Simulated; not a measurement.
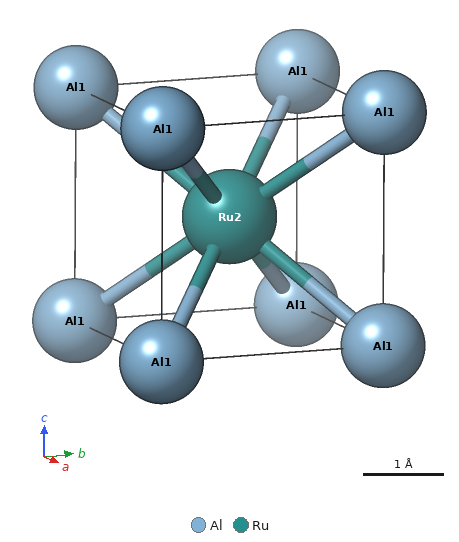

Fig. 1: The input geometry of the first run (ball-and-stick view of the cell of the calculation, seen slightly off an axis; atoms are numbered from 1 in the order of the input).

# What a change does: single-point calculation on AlRu

System: AlRu (2 atoms in the cell).
Method of the first run: DFT r2SCAN, scalar-relativistic, plane waves, PAW, no spin polarisation.

The structure derives from an entry of the Crystallography Open Database. Text and figures count atoms from 1; the logs count them from 0 in places.

Input file, the first run:
```yaml
crystal:
  lattice:
    - [2.9916, 0.0, 0.022437]
    - [0.0, 2.9916, 0.0]
    - [0.022437, 0.0, 2.9916]
  atoms:
    - { symbol: Al, position: [0.0, 0.0, 0.0] }
    - { symbol: Ru, position: [0.5, 0.5, 0.5] }
basis:
  ecutwfc: 500
kpoints:
  mp_grid: { grid: [20, 20, 20] }
hamiltonian:
  xc: r2scan
scf:
  occupations: { method: gaussian, width: 0.15 }
output:
  forces: true
  stress: true
  eigenvalues: true
```

Launched with:
```bash
dft run input.yaml --threads 1 --pin off --max-ram 2560MiB --backend cpu --events-out ev --progress --plain --runs-dir out
```

Hardware: 1 thread of Intel Xeon @ 2.70GHz, 189 GiB of memory available, shared host.

Output, shortened to warnings, some set-up lines, iterations and results (the first run):
```
Basis set: ecut = 500 eV, 699 PW (Γ), exchange–correlation on 96×96×96 points (64 copies of the dense FFT grid, shifted against one another)
Symmetry: 8 space group operations
k-points: 1221 of 8000
Initial density: superposition of atomic densities (neutral atoms: chi_scale 0, normalization atom), corrected by the library's trained network
[...]
SCF iter   1: F=—  HF=-6432.528386 eV  |F-HF|=—  |Δ(HF+E_count)|=         —  Δρ=7.04e-3  dr2=6.60e-3  dr2_τ=2.20e-2  ethr=1.77e-3  ⟨swp⟩=4.9  Hψ=90265  notcnv=0
SCF iter   2: F=—  HF=-6432.546768 eV  |F-HF|=—  |Δ(HF+E_count)|=   1.84e-2  Δρ=3.88e-3  dr2=2.64e-3  dr2_τ=8.02e-5  ethr=3.47e-5  ⟨swp⟩=2.0  Hψ=38624  notcnv=0
SCF iter   3: F=—  HF=-6432.547029 eV  |F-HF|=—  |Δ(HF+E_count)|=   2.61e-4  Δρ=3.28e-3  dr2=3.96e-3  dr2_τ=2.96e-4  ethr=1.39e-5  ⟨swp⟩=2.0  Hψ=23673  notcnv=0
SCF iter   4: F=—  HF=-6432.546175 eV  |F-HF|=—  |Δ(HF+E_count)|=   8.54e-4  Δρ=4.22e-4  dr2=2.41e-5  dr2_τ=6.20e-6  ethr=1.39e-5  ⟨swp⟩=2.4  Hψ=24967  notcnv=0
SCF iter   5: F=—  HF=-6432.546177 eV  |F-HF|=—  |Δ(HF+E_count)|=   1.99e-6  Δρ=1.45e-4  dr2=5.44e-6  dr2_τ=3.48e-7  ethr=1.27e-7  ⟨swp⟩=2.8  Hψ=28317  notcnv=0
SCF iter   6: F=-6432.546178 eV  HF=-6432.546178 eV  |F-HF|=5.37e-9  |Δ(HF+E_count)|=   3.39e-7  Δρ=1.99e-5  dr2=4.39e-8  dr2_τ=1.24e-8  ethr=5.26e-10  ⟨swp⟩=3.8  Hψ=79443  …
SCF 1 converged in 6 iterations: F = -6432.546178 eV  dr2 = 4.39e-8
SCF converged after 6 iterations
Free energy (F): -6432.546178 eV
Harris-Foulkes:  -6432.546178 eV  (|F-HF|=5.37e-9)
Internal energy: -6432.528165 eV  (E = F + TS)
E sigma→0 (E₀):  -6432.537171 eV
Entropy (-TS):   -0.018013 eV (-9.006 meV/atom)
Fermi energy:    15.959340 eV
--- Per-component energies (eV) ---
  E_band       = -136.387894
  E_kinetic    = 543.142147
  E_local      = -1797.346725  (includes V_loc(G=0)·N_el)
  E_nonlocal   = 353.863270
  E_hartree    = 639.082109
  E_xc         = -222.839357
  E_vxc        = -301.324008  (∫ρ·V_xc dr)
  E_paw        = -3953.201677  (= ΣΔE_a)
  E_vpaw       = -233.488666  (= ΣTr[D̂ρ^β])
  E_aug_tail   = 0.000093  (compensation charges beyond the density's cutoff)
  E_vtau       = 20.608496  (kinetic-family band-sum trace: ∫τ·v_τ [+ j·A + Jᵃ·Aᵃ] dr)
  E_ewald      = -1994.856961
  E_core_change = -0.371064  (= ΣΔE_core)
  E_smearing   = -0.018013  (= −TS)
  E_closure    = -0.000000  (closes the sum)
  Σ components = -6432.546178   (vs F -6432.546178, Δ=0.00e0)
--- Forces (eV/Å), atoms counted from 1 ---
  atom   1  Al    -0.00000000     0.00000000    -0.00000000
  atom   2  Ru    -0.00000000     0.00000000     0.00000000
  max |Σ_I F_I| component: 1.30e-29 eV/Å
--- Stress (GPa, compression-positive) ---
       -1.923531      -0.000000      -1.982944
       -0.000000      -1.927296      -0.000000
       -1.982944      -0.000000      -1.923531
  P = ⅓ Tr σ = -1.9248 GPa (-19.248 kbar)
```

The input of the second run differs as follows (lines with − go, lines with + come):
```diff
-  ecutwfc: 500
+  ecutwfc: "800 eV"
+  ecutrho_ratio: 6
+  hubbard: { sites: [{ species: Ru, l: d, u_eff: 4.0 }], double_counting: fll }
```

How does the second run compare with the first run?

The total energies belong to different models, so their difference says nothing on which is more stable or more accurate. The pressure goes from −1.92 to −4.34 GPa. The SCF takes 8 iterations against 6. The plane waves at Γ go from 699 to 1361. On the same kind of shared host the second run took about 3.1 times as long. The two runs start from different initial densities, which also moves the count.

Output, shortened to warnings, some set-up lines, iterations and results (the second run):
```
Basis set: ecut = 800 eV, 1361 PW (Γ), exchange–correlation on 144×144×144 points (64 copies of the dense FFT grid, shifted against one another)
Symmetry: 8 space group operations
k-points: 1221 of 8000
Initial density: superposition of atomic densities (chi_scale 0.1, normalization cell, long waves kept (reshape's long-wave potential 0.00 eV rms))
[...]
SCF iter   1: F=—  HF=-6429.218350 eV  |F-HF|=—  |Δ(HF+E_count)|=         —  Δρ=8.59e-2  dr2=2.03e0  dr2_τ=7.99e-2  ethr=3.10e-3  ⟨swp⟩=4.9  Hψ=88748  notcnv=0
SCF iter   2: F=—  HF=-6428.963285 eV  |F-HF|=—  |Δ(HF+E_count)|=   2.55e-1  Δρ=3.11e-2  dr2=1.39e-1  dr2_τ=4.90e-2  ethr=3.10e-3  ⟨swp⟩=2.9  Hψ=42925  notcnv=0  defer=157
SCF iter   3: F=—  HF=-6429.076231 eV  |F-HF|=—  |Δ(HF+E_count)|=   1.13e-1  Δρ=1.64e-2  dr2=2.79e-2  dr2_τ=1.16e-3  ethr=7.32e-4  ⟨swp⟩=2.0  Hψ=22877  notcnv=0  defer=157
SCF iter   4: F=—  HF=-6429.117321 eV  |F-HF|=—  |Δ(HF+E_count)|=   4.11e-2  Δρ=3.43e-3  dr2=1.09e-3  dr2_τ=8.12e-5  ethr=1.47e-4  ⟨swp⟩=2.5  Hψ=29897  notcnv=0  defer=157
SCF iter   5: F=—  HF=-6429.119318 eV  |F-HF|=—  |Δ(HF+E_count)|=   2.00e-3  Δρ=9.12e-4  dr2=2.57e-4  dr2_τ=1.79e-5  ethr=5.73e-6  ⟨swp⟩=2.7  Hψ=31810  notcnv=0  defer=157
SCF iter   6: F=—  HF=-6429.119324 eV  |F-HF|=—  |Δ(HF+E_count)|=   5.46e-6  Δρ=1.50e-4  dr2=8.27e-6  dr2_τ=3.80e-7  ethr=1.36e-6  ⟨swp⟩=2.3  Hψ=23836  notcnv=0  defer=157
SCF iter   7: F=—  HF=-6429.119324 eV  |F-HF|=—  |Δ(HF+E_count)|=   2.25e-7  Δρ=8.42e-6  dr2=1.46e-8  dr2_τ=3.52e-9  ethr=5.26e-10  ⟨swp⟩=5.1  Hψ=84889  notcnv=0
SCF iter   8: F=-6429.119324 eV  HF=-6429.119324 eV  |F-HF|=1.78e-10  |Δ(HF+E_count)|=  8.64e-11  Δρ=2.48e-6  dr2=1.03e-9  dr2_τ=1.12e-10  ethr=7.67e-11  ⟨swp⟩=2.7  Hψ=58261  …
SCF 1 converged in 8 iterations: F = -6429.119324 eV  dr2 = 1.03e-9
SCF converged after 8 iterations
Free energy (F): -6429.119324 eV
Harris-Foulkes:  -6429.119324 eV  (|F-HF|=1.78e-10)
Internal energy: -6429.106918 eV  (E = F + TS)
E sigma→0 (E₀):  -6429.113121 eV
Entropy (-TS):   -0.012405 eV (-6.203 meV/atom)
Fermi energy:    15.326727 eV
--- Per-component energies (eV) ---
  E_band       = -136.658348
  E_kinetic    = 546.338907
  E_local      = -1809.927919  (includes V_loc(G=0)·N_el)
  E_nonlocal   = 355.467186
  E_hartree    = 648.293127
  E_xc         = -223.246651
  E_vxc        = -302.019214  (∫ρ·V_xc dr)
  E_hubbard    = 3.270437  (on-site DFT+U / exact-exchange correction)
  E_vhub       = -8.974550  (the Hubbard potential's part of the band-sum identity)
  E_paw        = -3954.073997  (= ΣΔE_a)
  E_vpaw       = -234.857972  (= ΣTr[D̂ρ^β])
  E_aug_tail   = 0.000016  (compensation charges beyond the density's cutoff)
  E_vtau       = 20.729288  (kinetic-family band-sum trace: ∫τ·v_τ [+ j·A + Jᵃ·Aᵃ] dr)
  E_ewald      = -1994.856961
  E_core_change = -0.371064  (= ΣΔE_core)
  E_smearing   = -0.012405  (= −TS)
  E_closure    = 0.000000  (closes the sum)
  Σ components = -6429.119324   (vs F -6429.119324, Δ=0.00e0)
--- Forces (eV/Å), atoms counted from 1 ---
  atom   1  Al    -0.00000000     0.00000000    -0.00000000
  atom   2  Ru     0.00000000     0.00000000    -0.00000000
  max |Σ_I F_I| component: 1.27e-29 eV/Å
--- Stress (GPa, compression-positive) ---
       -4.343925      -0.000000      -1.662940
       -0.000000      -4.328837      -0.000000
       -1.662940      -0.000000      -4.343925
  P = ⅓ Tr σ = -4.3389 GPa (-43.389 kbar)
Occupation matrices written to [file]
```

The two runs side by side:

```tsv
quantity	the first run	the second run
outcome	converged	converged
free energy per atom (eV)	−3216.2731	−3214.5597
energy per atom, smearing taken to zero (eV)	−3216.2686	−3214.5566
gap on the mesh (eV)	0.00	0.00
pressure (GPa)	−1.92	−4.34
largest force (eV/Å)	0.000	0.000
SCF iterations	6	8
irreducible k-points	1221	1221
plane waves at Γ	699	1361
wall time (shared host)	38 s	1.9 min
```
